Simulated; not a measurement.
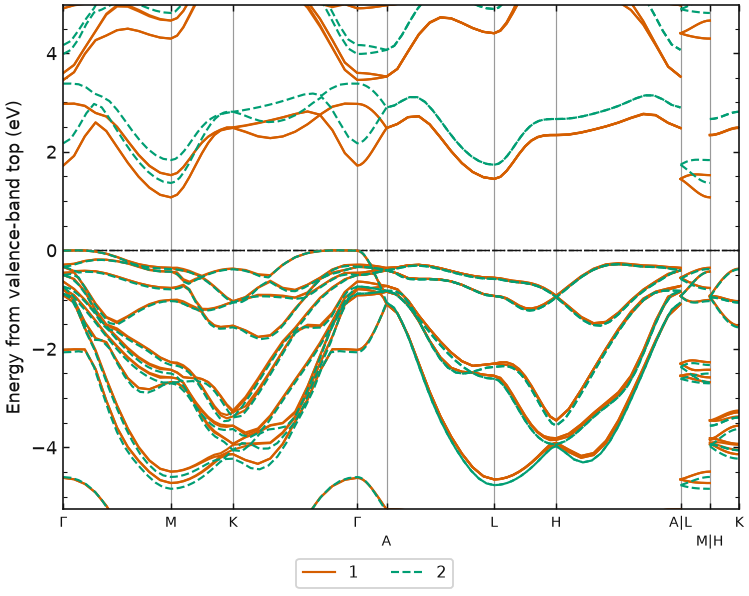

Band structures of SnS₂, space group P6_3mc (No. 186), 6 atoms in the cell, by two methods on the same cell. Each is counted from its own valence-band top.

Which curve is which? The methods: PBE+D3(BJ)+SOC, r2SCAN.

1 is PBE+D3(BJ)+SOC; 2 is r2SCAN. PBE+D3(BJ)+SOC gives a gap of 1.07 eV along the path and r2SCAN gives a gap of 1.37 eV along the path. Spin-orbit coupling splits levels that are degenerate without it.

Settings. PBE+D3(BJ)+SOC: DFT PBE+D3(BJ), spin-orbit coupling, plane waves, PAW, 12×12×4 k mesh, 420 eV cutoff, Gaussian smearing of 0.02 eV. r2SCAN: DFT r2SCAN, scalar-relativistic, plane waves, PAW, no spin polarisation, 12×12×4 k mesh, 500 eV cutoff, Gaussian smearing of 0.02 eV.

Of two timed runs behind this (inputs of 6 atoms), the shorter took 7.6 min of wall time and the longer 8.8 min, on one thread of Intel Xeon at 2.5 GHz (Skylake/Cascade Lake). The hosts were shared with other jobs. The program was a development build.
